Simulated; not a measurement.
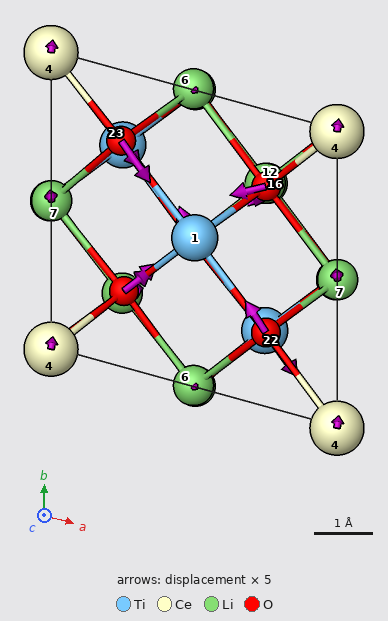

A relaxation of a crystal of Li$_{8}$CeTi$_{3}$O$_{12}$ (set up in P1). The starting structure is drawn; purple arrows show the displacements (the part carried along by the change of the cell is left out), magnified 5 times.

A ball-and-stick model of the cell of the calculation, seen along the c axis.

These are results of DFT PBE+U, scalar-relativistic, plane waves, PAW, not measurements. Settings: plane-wave cutoff 420 eV; k-point mesh 4 × 4 × 2; occupations gaussian; smearing width 0.02 eV; U Ce 5.0, Ti 4.0 eV; no spin polarisation; cell and atoms relaxed; force threshold 0.03 eV/Å; at most 45 steps.

### What did the optimiser do to the structure, and how much energy did it gain?

Over 12 accepted moves (14 points after the start) the energy falls by 99.5 meV per atom. The largest force component goes from 6.5 to 0.0036 eV/Å. Pressure: 1.68 GPa at the start and 0.01 GPa at the end. The SCF was repeated twice at an unchanged geometry on a basis and grid sized afresh for the cell, which shifted the energy by 0.5 meV per atom at most. The largest move relative to the cell is that of a Ti atom, 0.20 Å along [1 −1 0]. By element the largest moves are Ti 0.20 Å, O 0.18 Å, Li 0.13 Å, Ce 0.05 Å. The volume changes by +1.2 %, with a 5.201 → 5.261 Å (+1.1 %), b 5.201 → 5.259 Å (+1.1 %), c 9.497 → 9.452 Å (−0.5 %), γ 105.4° → 106.6°. Among the contacts that change: O–Ti 2.042 → 2.405 Å, Ce–O 1.976 → 2.230 Å, O–Ti 2.076 → 1.854 Å, O–Ti 2.105 → 2.308 Å. Bond angles that change, for instance: O–Ti–O 178.6° → 168.9°, O–Ti–O 177.7° → 168.9°, O–Li–O 90.2° → 81.6°.

The PBE+U cell relaxation behind this (24 atoms in its input) took 4.7 min of wall time on 8 threads of Arm Neoverse N1, with a peak memory of 1.7 GiB. Launch command: `dft run input.yaml --threads 8 --pin off --max-ram 14336MiB --backend cpu --events-out ev --progress --plain --runs-dir out`. The host was shared with other jobs. The program was a development build.
